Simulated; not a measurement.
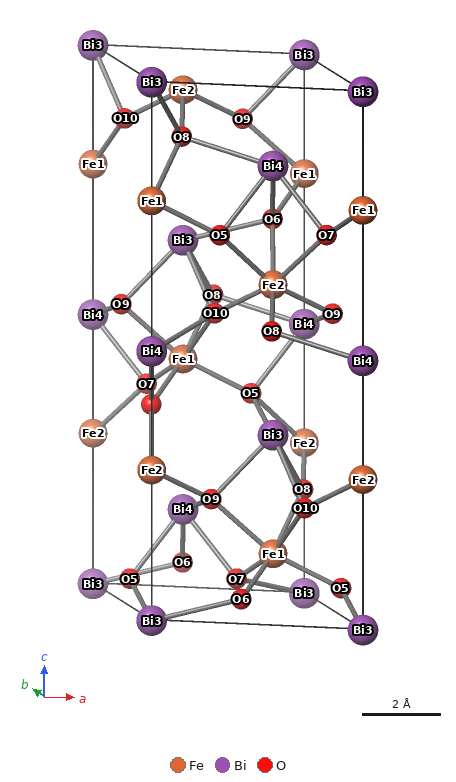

Figure 1. The structure (ball-and-stick view of the cell 3 times as large as that of the calculation, set on its symmetry axes, seen slightly off an axis; atoms are numbered from 1 in the order of the input). Near neighbours in the crystal (not all of them lie inside the picture): Fe has 6 O at 1.98 to 2.15 Å; Bi has 6 O at 2.31 to 2.51 Å; O has 2 Bi at 2.31 to 2.51 Å and 2 Fe at 1.98 to 2.15 Å.

## Run report: FeBiO$_{3}$, density-of-states calculation (part 1 of 2)

The run: density-of-states calculation of FeBiO$_{3}$ (R3c, 10 atoms in the cell). Method and program: DFT PBE+U, spin-orbit coupling, plane waves, PAW, Ueff = 4 eV on Fe d.

The structure derives from an entry of the Crystallography Open Database. Figures and captions count atoms from 1; the log counts them from 0 in places.

The input
```yaml
crystal:
  lattice:
    - [2.8188773371, 1.6274795894, 4.7106953134]
    - [-2.8188773371, 1.6274795894, 4.7106953134]
    - [0.0, -3.2549591788, 4.7106953134]
  atoms:
    - { symbol: Fe, position: [0.222113277, 0.222113277, 0.222113277], spin: 5.0, spin_axis: [0.0, 0.0, 1.0] }
    - { symbol: Fe, position: [0.7221134572, 0.7221134572, 0.7221134572], spin: 5.0, spin_axis: [0.0, 0.0, -1.0] }
    - { symbol: Bi, position: [0.0017399508, 0.0017399508, 0.0017399508] }
    - { symbol: Bi, position: [0.5017400557, 0.5017400557, 0.5017400557] }
    - { symbol: O, position: [0.3900640242, 0.5345314701, 0.9356513676] }
    - { symbol: O, position: [0.9356513676, 0.3900640242, 0.5345314701] }
    - { symbol: O, position: [0.5345314701, 0.9356513676, 0.3900640242] }
    - { symbol: O, position: [0.4356496174, 0.03453294, 0.8900638402] }
    - { symbol: O, position: [0.03453294, 0.8900638402, 0.4356496174] }
    - { symbol: O, position: [0.8900638402, 0.4356496174, 0.03453294] }
basis:
  ecutwfc: 420
  ecutrho_ratio: 4
kpoints:
  mp_grid: { grid: [4, 4, 4] }
hamiltonian:
  xc: pbe
  hubbard: { sites: [{ species: Fe, l: d, u_eff: 4.0 }] }
scf:
  occupations: { method: gaussian, width: 0.05 }
  lower_state_search: "off"
output:
  forces: true
  stress: true
  eigenvalues: true
  populations: true
  hubbard: { sites: [{ species: Fe, l: d }] }
  dos: { projected: true, de: 0.02 }
magnetization:
  noncollinear: true
  spin_orbit: true
checkpoint:
  read: start.run
  write: ck
  compress: false
  write_wavefunctions: false
  write_every: 100000
```

Machine: 8 threads of Arm Neoverse V1, 24 GiB of memory available, shared host.

Run as:
```bash
dft run input.yaml --threads 8 --pin off --max-ram 22528MiB --backend cpu --events-out ev --progress --plain --runs-dir out
```

Output
```
Warning: the atoms were moved onto the symmetric positions of the space group found under crystal.symmetry.tolerance 1.0e-5 (fractional; no operation is sought that the atoms, as they stand in a round, miss by more than twice it, and no atom is moved by as much as it), and the run uses the moved positions. Before a round's move an operation carried an atom to 9.34e-6 Å from where it should land, the largest such distance. Atom 4 (counting from 0) moved farthest, by 4.67e-6 Å; the longest move in fractions of the cell, of whichever atom, is 0.11 of the tolerance, in 1 round. To run the atoms as typed, lower crystal.symmetry.tolerance until the operations that they miss are no longer found, or set crystal.symmetry.detect: false (a key that needs symmetry detection or time reversal refuses this as the deck is read). The positions used, in the order of the run's atom list: position: [0.22211336709999993, 0.22211336709999993, 0.22211336709999993]; position: [0.7221133671000001, 0.7221133671000001, 0.7221133671000001]; position: [0.0017400032500000206, 0.0017400032500000206, 0.0017400032500000206]; position: [0.50174000325, 0.50174000325, 0.50174000325]; position: [0.39006393219999996, 0.53453220505, 0.9356504925]; position: [0.9356504925, 0.39006393219999996, 0.53453220505]; position: [0.53453220505, 0.9356504925, 0.39006393219999996]; position: [0.43565049250000004, 0.03453220505000007, 0.8900639322]; position: [0.03453220505000007, 0.8900639322, 0.43565049250000004]; position: [0.8900639322, 0.43565049250000004, 0.03453220505000007]; The lattice was moved too: crystal.lattice keeps the space group found at crystal.symmetry.tolerance 1.0e-5 only nearly: the operation that it misses by the most changes a squared length by the fraction 1.36e-11. The run uses the lattice that is a stretch of the typed one, with no rotation, onto the one that keeps every operation to a double's rounding (on a very oblique basis the stretch itself rounds by more); the deck's lattice vector that moved farthest moved by 1.28e-11 Å. To run the lattice as typed, set crystal.symmetry.detect: false, as for the atoms. crystal.lattice made exact, in Å and degrees: [[2.8188773371110676, 1.6274795893936103, 4.7106953134], [-2.8188773371110676, 1.6274795893936103, 4.7106953134], [0.0, -3.2549591787872205, 4.7106953134]]. Pasted over the deck's crystal.lattice, beside positions in fractional coordinates, it runs the same cell (given as lengths and angles, that cell in the form's own orientation, a rigid turn of the misfit's size from the one run here, for which a checkpoint.post_process_only pass over this run's state can be refused: where this run relaxes nothing, give such a pass this deck's own crystal.lattice, as typed; behind a relaxation, as crystal.lattice, the state's own cell, identity.cell in its checkpoint.json), and a matrix so pasted ends this notice, except on a very skew basis of the lattice, where the rounding of the pasted numbers themselves can read as a misfit: the cell is then moved again, and that move is told again. The lattice as run is in this notice's lattice.as_run_ang field (Run.prep()["deck_notices"] in Python, the deck_notice line of an events file, deck_notices of dft run --dry-run=json, or deck_notices in record.json in the deck's checkpoint.write directory).
Warning: output.stress: scf.convergence.dr2_threshold = 1e-7 eV (the SCF's general default) is looser than the 1e-9 eV advised for a printed stress (1e-10 eV for each atom of the cell: 10). What an SCF threshold leaves in a stress goes as its square root, and in the free energy as the threshold itself, and one threshold admits the most on a small cell: of the crystals measured, under no hybrid functional and no lock of the moments, on runs that ended without the residual-converged pass, on stresses that held no estimate of that error, the worst erred by over 100 MPa in a component at 1e-7 eV an atom and by under 5 at 1e-10. Set scf.convergence.dr2_threshold to 1e-9 eV or tighter. The threshold is an SCF's pass mark: one that does not reach it within its budget of iterations ends unconverged, or closes short of it on a stop that the run arms, and scf.convergence.dr2_threshold's page says what that costs each kind of run
Fe: projections on atomic orbitals take those of the free atom [Ne] 3s2 3p6 3d6 4s2, of charge +0.00 (hamiltonian.pseudopotentials.projection_atoms); the dataset's partial waves leave at most 1.4e-9 of an orbital's norm unspanned inside its sphere
Bi: projections on atomic orbitals take those of the free atom [Xe 4f14] 5d10 6s2 6p3, of charge +0.00 (hamiltonian.pseudopotentials.projection_atoms); the dataset's partial waves leave at most 2.9e-6 of an orbital's norm unspanned inside its sphere
O: projections on atomic orbitals take those of the free atom [He] 2s2 2p4, of charge +0.00 (hamiltonian.pseudopotentials.projection_atoms); the dataset's partial waves leave at most 1.5e-11 of an orbital's norm unspanned inside its sphere
Engine: dft, aarch64-unknown-linux-gnu
Pseudopotentials: kind: paw_fr
Pseudopotential: Fe, paw_fr, valence charge 16, recommended cutoff 420 eV (normal), Fe.paw#standard-fr
Pseudopotential: Bi, paw_fr, valence charge 15, recommended cutoff 420 eV (normal), Bi.paw#standard-fr
Pseudopotential: O, paw_fr, valence charge 6, recommended cutoff 420 eV (normal), O.paw#standard-fr
Functional definition: PBE
  parameter kappa = 0.804
  parameter beta = 0.06672455060314922
  exchange = pbe_x(kappa = kappa, mu = beta*pi^2/3)
  correlation = pbe_c(beta = beta)
Crystal: 10 atoms, lattice volume = 129.667 Å³
Basis set: ecut = 420 eV, 2547 PW (Γ), exchange–correlation on 80×80×80 points (8 copies of the dense FFT grid, shifted against one another)
Bands: 118, of which v1, the nominal top of the filled ones, is band 98 counted from 1 (97 counted from 0)
Symmetry: 6 space group operations
Magnetic group: BNS 161.69 (UNI 1299), of the structure as read, at distance tolerance 5.1e-5 Å
k-points: 20 of 64
Projection manifold: j_resolved (fully-relativistic pseudo-atomic orbitals)
Non-local potential: Fe, projectors of the file, l = 0: 3, l = 1: 4, l = 2: 6, l = 3: 2
Non-local potential: Bi, projectors of the file, l = 0: 2, l = 1: 4, l = 2: 4, l = 3: 4
Non-local potential: O, projectors of the file, l = 0: 2, l = 1: 4, l = 2: 2
PAW form: soft (Blöchl's): semilocal exchange-correlation on the pseudo side does not see the compensation charge
PAW one-centre angular grid: Fe, 590 points (default); XC on 64 Gauss nodes
PAW one-centre angular grid: Bi, 590 points (default); XC on 96 Gauss nodes
PAW one-centre angular grid: O, 110 points (default); XC on 64 Gauss nodes
Initial density: read from a saved state, or passed on in memory by an earlier SCF of this step, an earlier step, the calling program or the single point that the run made first
Stability of the state it starts from, as read at its close in the noncollinear treatment: not read negative (Ritz values of 1 − χ₀K, real part plus size of imaginary part, from 0.26 to 0.58, by its mixing steps under the symmetry group of the SCF that read it)
Starting moments: Σ|m| = 10 μB on 2 of 10 sites; this step starts from the density that it was given
Initial wavefunctions: pseudopotential atomic-orbital guess
Functional: x = pbe(κ = 0.804, μ = 0.2195149727645171), c = pbe(β = 0.06672455060314922)
iter 1 solved again at ethr=2.83e-8 eV; its pass at ethr=3.10e-3 eV (dr2=2.77e-5 eV) is discarded
SCF iter   1: F=—  HF=-37235.960223 eV  |F-HF|=—  |Δ(HF+E_count)|=         —  Δρ=9.25e-5  dr2=8.39e-6  dr2_m=1.12e-6  ethr=2.83e-8  |M|=1.60e-15 ∫|m|=8.80e0 μB  |m|>n=0.0e0 m-floor=0.0e0 τ_xc=2.3e-2 mc-row=0.0e0  β_m=0.30  ⟨swp⟩=4.2  Hψ=18591  notcnv=0
preconditioner: auto → Resta (q_TF=auto, 2.604 Å⁻¹)  ε∞=5.6  [insulator: Δε(μ)=2.126 eV  Ē_g=13.734 eV  σ=0.050 eV  W_gap=1.00  n_scr=44 (ndim 8)  ℏωp=29.5 eV  f_vac=0.008  D(μ)=0.00/eV (n_scr^D=0)  ε∞_Penn≈5.6]
spin=Noncollinear: Resta preconditioning applied to the charge; magnetization (m_x, m_y, m_z) channels mix plain (no charge-response kernel on spin).
SCF iter   2: F=—  HF=-37235.960222 eV  |F-HF|=—  |Δ(HF+E_count)|=   6.40e-7  Δρ=4.61e-5  dr2=1.12e-6  dr2_m=3.29e-7  ethr=8.57e-9  |M|=1.41e-15 ∫|m|=8.80e0 μB  |m|>n=0.0e0 m-floor=0.0e0 τ_xc=2.3e-2 mc-row=0.0e0  β_m=0.36  ⟨swp⟩=3.0  Hψ=4383  notcnv=0
SCF iter   3: F=—  HF=-37235.960222 eV  |F-HF|=—  |Δ(HF+E_count)|=   4.09e-7  Δρ=2.84e-5  dr2=5.03e-7  dr2_m=1.44e-7  ethr=1.14e-9  |M|=3.33e-15 ∫|m|=8.80e0 μB  |m|>n=0.0e0 m-floor=0.0e0 τ_xc=2.3e-2 mc-row=0.0e0  β_m=0.58  ⟨swp⟩=1.0  Hψ=2360  notcnv=0
SCF iter   4: F=-37235.960223 eV  HF=-37235.960223 eV  |F-HF|=1.80e-9  |Δ(HF+E_count)|=   4.29e-7  Δρ=5.90e-6  dr2=4.43e-8  dr2_m=7.45e-9  ethr=1.02e-10  |M|=2.07e-16 ∫|m|=8.80e0 μB  |m|>n=0.0e0 m-floor=0.0e0 τ_xc=2.3e-2 mc-row=0.0e0  ⟨swp⟩=4.4  Hψ=9884  notcnv=0
SCF 1 converged in 4 iterations: F = -37235.960223 eV  dr2 = 4.43e-8
  greatest PAW one-centre occupation: 1.000 electrons in one spin orbital (limit 2), on the Fe atom at site 1 (counted from 0), in its partial waves of l = 0
```

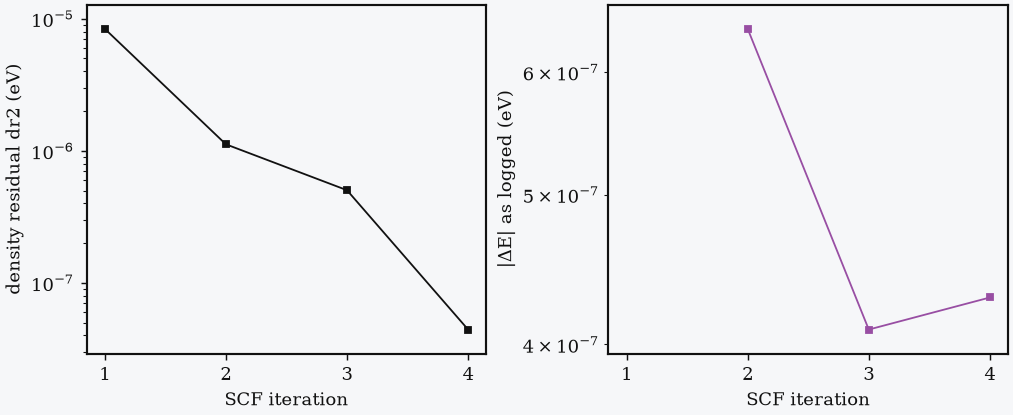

Figure 2. Convergence of the self-consistent field: density residual dr2 and size of the energy change against the SCF iteration. The residual falls at every step.

```
SCF converged after 4 iterations
Magnetization: |M| = 0.0000 μB,  M = (-0.0000, -0.0000, +0.0000) μB
Absolute magnetization: 8.8056 μB (∫|m|, with the PAW one-centre terms)
  site 0: m = (+0.0000, +0.0000, +3.8122) μB, |m| = 3.8122 μB  (R = 0.82 Å)
  site 1: m = (-0.0000, -0.0000, -3.8122) μB, |m| = 3.8122 μB  (R = 0.82 Å)
  site 2: m = (+0.0000, -0.0000, -0.0003) μB, |m| = 0.0003 μB  (R = 0.95 Å)
  site 3: m = (+0.0000, +0.0000, +0.0003) μB, |m| = 0.0003 μB  (R = 0.95 Å)
  site 4: m = (+0.0026, +0.0008, +0.0501) μB, |m| = 0.0501 μB  (R = 0.82 Å)
  site 5: m = (-0.0020, +0.0019, +0.0501) μB, |m| = 0.0501 μB  (R = 0.82 Å)
  site 6: m = (-0.0006, -0.0027, +0.0501) μB, |m| = 0.0501 μB  (R = 0.82 Å)
  site 7: m = (-0.0006, +0.0027, -0.0501) μB, |m| = 0.0501 μB  (R = 0.82 Å)
  site 8: m = (+0.0026, -0.0008, -0.0501) μB, |m| = 0.0501 μB  (R = 0.82 Å)
  site 9: m = (-0.0020, -0.0019, -0.0501) μB, |m| = 0.0501 μB  (R = 0.82 Å)
Free energy (F): -37235.960223 eV
Harris-Foulkes:  -37235.960223 eV  (|F-HF|=1.80e-9)
Internal energy: -37235.960223 eV  (E = F + TS)
E sigma→0 (E₀):  -37235.960223 eV
Fermi energy:    11.291381 eV
--- Per-component energies (eV) ---
  E_band       = -826.216812
  E_kinetic    = 2318.531914
  E_local      = -10158.443214  (includes V_loc(G=0)·N_el)
  E_nonlocal   = 1868.056383
  E_hartree    = 3846.357255
  E_xc         = -976.563861
  E_vxc        = -1149.821132  (∫ρ·V_xc dr)
  E_hubbard    = 2.907075  (on-site DFT+U / exact-exchange correction)
  E_vhub       = -17.599204  (the Hubbard potential's part of the band-sum identity)
  E_paw        = -25090.311580  (= ΣΔE_a)
  E_vpaw       = -1379.654589  (= ΣTr[D̂ρ^β])
  E_aug_tail   = 0.015836  (compensation charges beyond the density's cutoff)
  E_ewald      = -9046.510030
  E_smearing   = -0.000000  (= −TS)
  E_closure    = -0.000000  (closes the sum)
  Σ components = -37235.960223   (vs F -37235.960223, Δ=0.00e0)
--- Hubbard shell moments (per corrected site; Tr N, ν in electrons; μ in μ_B) ---
  shell 0: Tr N=5.8534  μ_S=(+0.0000, +0.0000, +4.0748)  μ_L=(-0.0000, +0.0000, +0.0237)  μ=(+0.0000, +0.0000, +4.0985)  ν=0.0521 along (+0.000, +0.000, +1.000)
  shell 1: Tr N=5.8534  μ_S=(+0.0000, -0.0000, -4.0748)  μ_L=(-0.0000, -0.0000, -0.0237)  μ=(-0.0000, -0.0000, -4.0985)  ν=0.0521 along (-0.000, -0.000, -1.000)
--- Forces (eV/Å), atoms counted from 1 ---
  atom   1  Fe     0.00000000     0.00000000    -0.00778931
  atom   2  Fe    -0.00000000     0.00000000    -0.00778931
  atom   3  Bi     0.00000000     0.00000000     0.04172648
  atom   4  Bi     0.00000000     0.00000000     0.04172648
  atom   5  O      0.04906951     0.00704624    -0.01130276
  atom   6  O     -0.03063698     0.03897232    -0.01130276
  atom   7  O     -0.01843253    -0.04601856    -0.01130276
  atom   8  O      0.01843253    -0.04601856    -0.01130276
  atom   9  O     -0.04906951     0.00704624    -0.01130276
  atom  10  O      0.03063698     0.03897232    -0.01130276
  max |Σ_I F_I| component: 5.78e-5 eV/Å
--- Stress (GPa, compression-positive) ---
        0.411759       0.000000       0.000000
        0.000000       0.411759      -0.000000
       -0.000000       0.000000      -0.021503
  P = ⅓ Tr σ = 0.2673 GPa (2.673 kbar)
```

Timing: the PBE+U single point with spin-orbit coupling behind this (10 atoms in its input) took 23 s on 8 threads of Arm Neoverse V1. The machine was shared, and the program was a development build.
